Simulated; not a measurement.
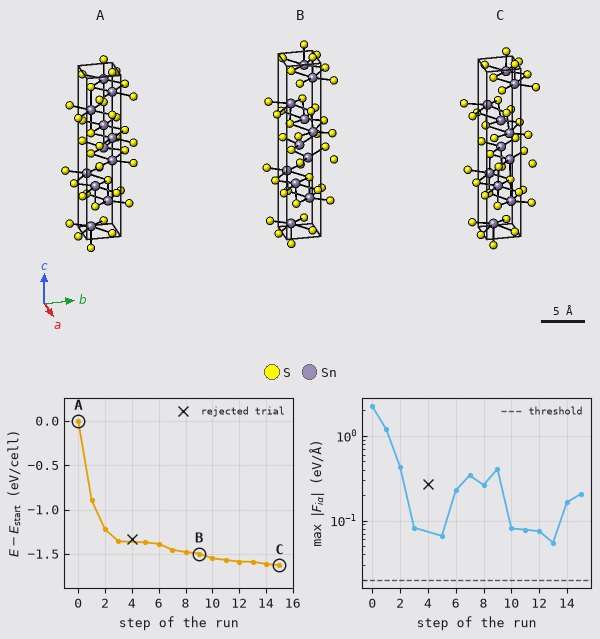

Frames of a relaxation of an interface cell of composition SnS, marked on the history of the run. A ball-and-stick model of the cell of the calculation, seen from a free direction.

Case: film shifted by (0.5, 0.5) in the plane.

Computed with DFT PBE, scalar-relativistic, plane waves, PAW.

The input:
```yaml
crystal:
  lattice:
    - [4.1181592738, 0.0, 0.0]
    - [0.0, 4.1190738614, 0.0]
    - [0.0, 0.0, 20.4182374918]
  atoms:
    - { symbol: S, position: [0.0, 0.75, 0.0244879119] }
    - { symbol: Sn, position: [0.5, 0.25, 0.0380323708] }
    - { symbol: Sn, position: [-0.5, 0.75, 0.1865861642] }
    - { symbol: S, position: [0.0, 0.25, 0.2001306231] }
    - { symbol: S, position: [-0.5, 0.75, 0.3139263575] }
    - { symbol: Sn, position: [0.0, 0.25, 0.3274708164] }
    - { symbol: Sn, position: [-1.0, 0.75, 0.4760246099] }
    - { symbol: S, position: [-0.5, 0.25, 0.4895690688] }
    - { symbol: Sn, position: [0.0, 0.75, 0.615926694] }
    - { symbol: S, position: [-0.5, 0.25, 0.615926694] }
    - { symbol: Sn, position: [-0.500241451, 0.2497580371, 0.7592324024] }
    - { symbol: S, position: [-1.000241451, -0.2502419629, 0.7592324024] }
    - { symbol: Sn, position: [-1.0004829019, -0.2504839259, 0.9025381108] }
    - { symbol: S, position: [-1.5004829019, -0.7504839259, 0.9025381108] }
basis:
  ecutwfc: 420
kpoints:
  mp_grid: { grid: [9, 9, 2] }
hamiltonian:
  xc: pbe
scf:
  occupations: { method: gaussian, width: 0.05 }
output:
  forces: true
  stress: true
  eigenvalues: true
  populations: true
  write_density: true
  write_potential: true
  elf: true
  volumetric_format: npy
relax:
  adjacent_minimum: "off"
  f_tol: 0.02
  max_steps: 70
  cell: { fix: [a, b, gamma, alpha, beta], stress_tol: 0.15 }
```

Launched with:
```bash
dft run input.yaml --threads 4 --pin off --max-ram 10240MiB --backend cpu --events-out ev --progress --plain --runs-dir out
```

> Describe the path.

The run was cut off at its time limit before the relaxation converged, so the last structure is only a point on the way. S12 moves most relative to the cell: 0.86 Å roughly along [−3 −3 −1]. By element the largest moves are S 0.86 Å, Sn 0.82 Å. The volume changes by +4.1 %, with a unchanged at 4.118 Å, b unchanged at 4.119 Å, c 20.418 → 21.247 Å (+4.1 %). Some distances before and after: S8–S10 2.580 → 3.625 Å, S12–Sn13 2.926 → 3.838 Å, Sn11–S14 2.926 → 3.686 Å, Sn6–S8 3.898 → 3.164 Å. Near contacts open, among them: S12–Sn13 (2.93 → 3.84 Å). Bond angles that change, for instance: S8–Sn7–S8 89.5° → 105.1°, Sn7–S8–Sn7 89.5° → 105.1°, Sn9–S10–Sn11 90.0° → 102.6°. Over 14 accepted moves (15 points after the start) the energy falls by 1.629 eV per cell of the calculation. The largest force component goes from 2.2 to 0.21 eV/Å. The pressure goes from 0.47 to 0.50 GPa. The line search rejected the trial step at point 4 of the run, counted from 0. From step 0 to 9: S12 moves most (0.73 Å), volume +7.5 %, energy −1.496 eV per cell of the calculation. From step 9 to 15: Sn and S atoms move most (0.60 Å), volume −3.2 %, energy −0.133 eV per cell of the calculation.

The PBE cell relaxation behind this (14 atoms in its input) was stopped at its time limit after 36 min of wall time on 4 threads of Intel Xeon at 2.5 GHz (Skylake/Cascade Lake), with a peak memory of 2.1 GiB. The host was shared with other jobs. The program was a development build.
